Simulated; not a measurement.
CrC27 (cell with a defect)

```cif
data_structure
_symmetry_space_group_name_H-M 'P 1'
_symmetry_Int_Tables_number 1
_cell_length_a 6.5258
_cell_length_b 6.5258
_cell_length_c 9.3668
_cell_angle_alpha 69.614
_cell_angle_beta 69.614
_cell_angle_gamma 60.000
_cell_volume 316.27
loop_
_atom_site_label
_atom_site_type_symbol
_atom_site_fract_x
_atom_site_fract_y
_atom_site_fract_z
_atom_site_occupancy
Cr1 Cr 0.85704 0.99990 0.57172 1
C1 C 0.94830 0.51857 0.72258 1
C2 C 0.51955 0.80514 0.72509 1
C3 C 0.66228 0.37879 0.72509 1
C4 C 0.23593 0.66240 0.72509 1
C5 C 0.37571 0.23911 0.72258 1
C6 C 0.09626 0.09116 0.72258 1
C7 C 0.46889 0.61174 0.73619 1
C8 C 0.61396 0.20902 0.69933 1
C9 C 0.18493 0.47330 0.72553 1
C10 C 0.33045 0.04481 0.72553 1
C11 C 0.90196 0.32779 0.72553 1
C12 C 0.06616 0.90626 0.69933 1
C13 C 0.76341 0.75682 0.69933 1
C14 C 0.94848 0.09133 0.29743 1
C15 C 0.09406 0.66461 0.28956 1
C16 C 0.66458 0.95086 0.29014 1
C17 C 0.80800 0.52299 0.29014 1
C18 C 0.38013 0.80744 0.29014 1
C19 C 0.52176 0.38034 0.28956 1
C20 C 0.23748 0.23691 0.28956 1
C21 C 0.61792 0.76078 0.28908 1
C22 C 0.75799 0.33221 0.29392 1
C23 C 0.33226 0.61778 0.28903 1
C24 C 0.47492 0.18950 0.28903 1
C25 C 0.04664 0.47511 0.28903 1
C26 C 0.18935 0.04445 0.29392 1
C27 C 0.90160 0.90084 0.29392 1
```

Spin-polarised.

These are results of DFT PBE, scalar-relativistic, plane waves, PAW, not measurements.

In a PAW calculation such maps are meaningful between the atoms, not at the nuclei.

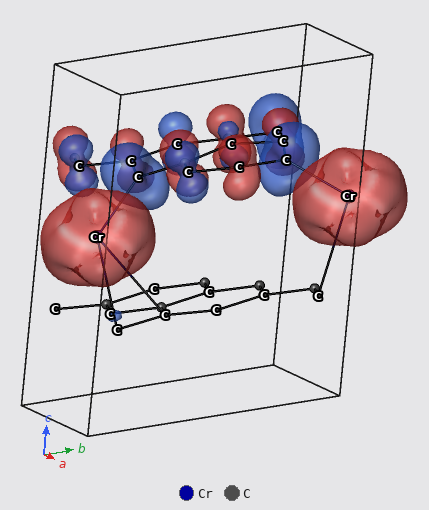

Figure 1. Isosurfaces of the magnetisation density (up minus down) at +0.02 (red) and −0.02 e/Å³ (blue), seen slightly off an axis. Sticks mark near contacts.

Which atoms carry the moments, and with what signs?

The largest spin moments sit on Cr: +1.6 μB in one cell of 28 atoms, with smaller moments on other sites: C (up to −0.06 μB): a single local moment. The cell of the calculation (28 atoms) carries 2.0 μB of net spin moment.

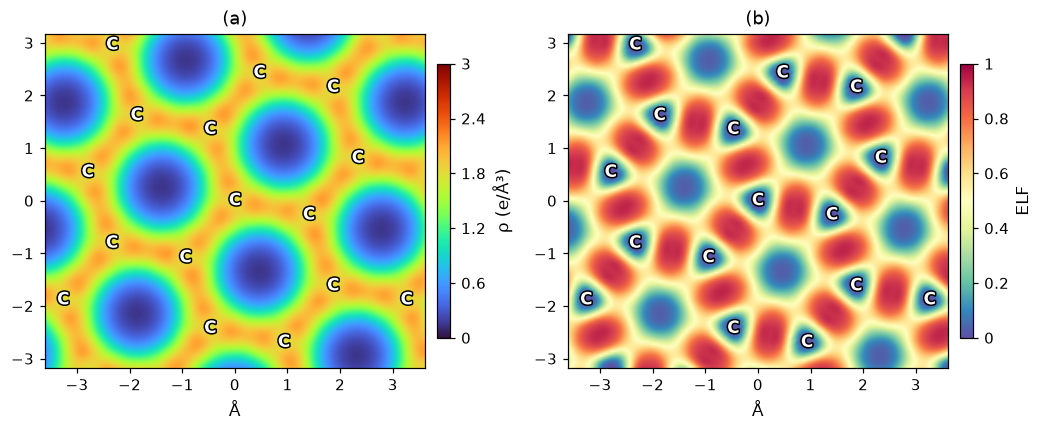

Figure 2. (a) valence charge density (pseudo); (b) electron localisation function on the (001) plane of the calculation cell.

Describe what can be read from this map.

- The plane passes through C nuclei.
- C–C (1.43 Å): ρ is about 2 e/Å³ halfway; the ELF peaks at about 0.95 between the atoms: a covalent bond.
- Between the atoms the lowest density in this plane is 0.15 e/Å³.

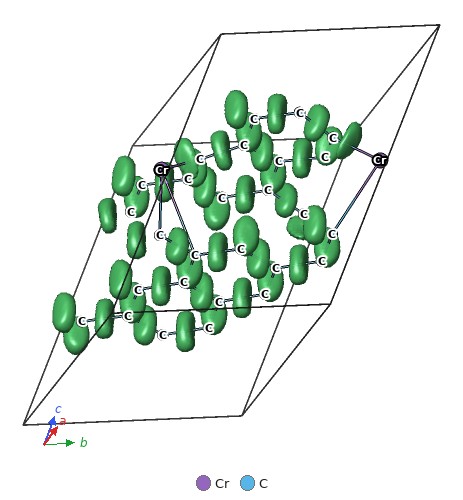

Figure 3. Isosurface of the ELF at 0.8 (green), seen at an oblique angle. Only the valence region is drawn (cores and ρ < 0.01 e/Å³ removed). Sticks mark near contacts.

Describe the localisation domains.

The ELF exceeds this value in 39 regions between bonded C–C atoms (shared pairs) and three lobes of the valence shell of C pointing towards Cr (polar bonds), counted in one cell of 28 atoms. Any copies at cell faces, edges or corners count once. Profiles from the grid: C–C (1.40 Å): the ELF peaks at about 0.95 between the atoms: localised, covalent bonding. Cr–C (1.86 Å): the ELF peaks at about 0.90 in the valence shell of C, 0.6 Å from its nucleus, and is about 0.45 at the midpoint.

Timing: the PBE relaxation behind this (28 atoms in its input) took 17 min of wall time on 4 threads of Intel Xeon Platinum 8488C (Sapphire Rapids), with a peak memory of 1.7 GiB. The command was `dft run input.yaml --threads 4 --pin off --max-ram 10240MiB --backend cpu --events-out ev --progress --plain --runs-dir out`. The host was shared, and the program was a development build.
